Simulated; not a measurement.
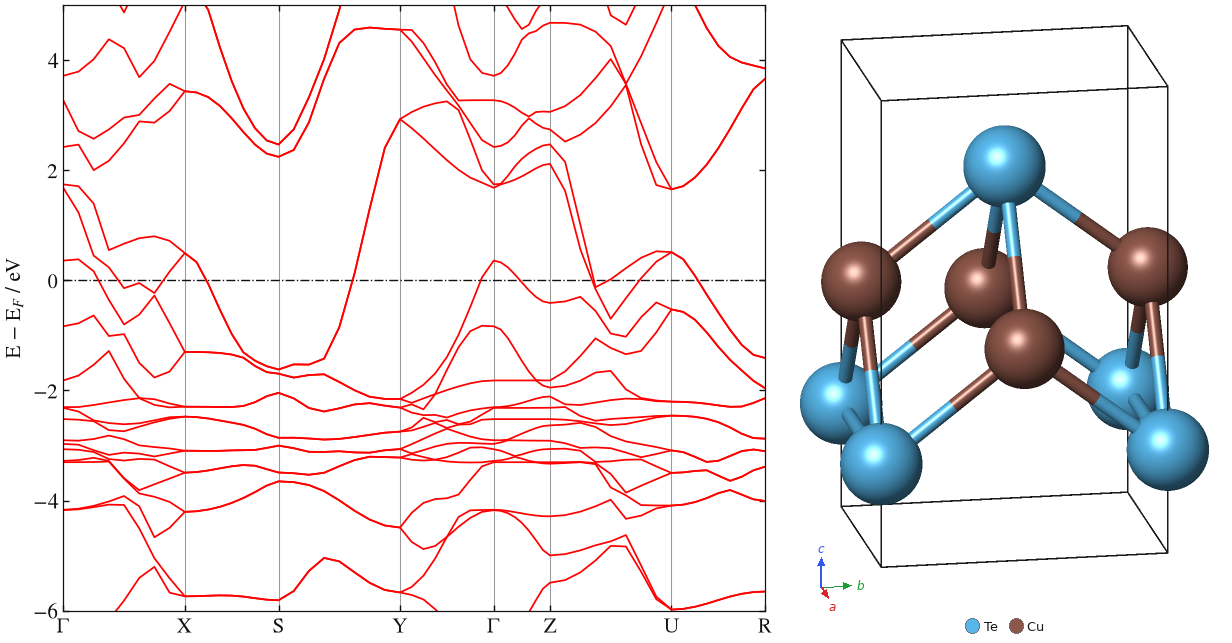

Band structure of CuTe, space group Pmmn (No. 59), 4 atoms in the cell, strain z of −0.02 (a = 3.15 Å, b = 4.09 Å, c = 6.82 Å, α = 90.00°, β = 90.00°, γ = 90.00°), beside the structure. Method: PBEsol, all-electron LAPW, no spin polarisation, no spin-orbit coupling, 8×7×4 k mesh, Fermi-Dirac smearing of 0.05 eV. Energies are counted from the Fermi level. The path runs straight from each named point to the next.

A metal: bands cross the Fermi level along this path. At Γ the nearest levels lie 0.83 eV below and 0.36 eV above the Fermi level.

Spin-orbit coupling is left out, which matters for Te. Bands are joined in order of energy, so crossings between the computed points show as kinks or gaps. In reduced coordinates of the cell that was run, X is (0.5, 0, 0), S is (0.5, 0.5, 0), Y is (0, 0.5, 0), Z is (0, 0, 0.5), U is (0.5, 0, 0.5) and R is (0.5, 0.5, 0.5).

The PBEsol band structure behind this (4 atoms in its input) took 1.8 min (wall time) on 2 threads of Intel Xeon at 2.5 GHz (Skylake/Cascade Lake), with a peak memory of 0.71 GiB. The host was shared, and the program was a development build.
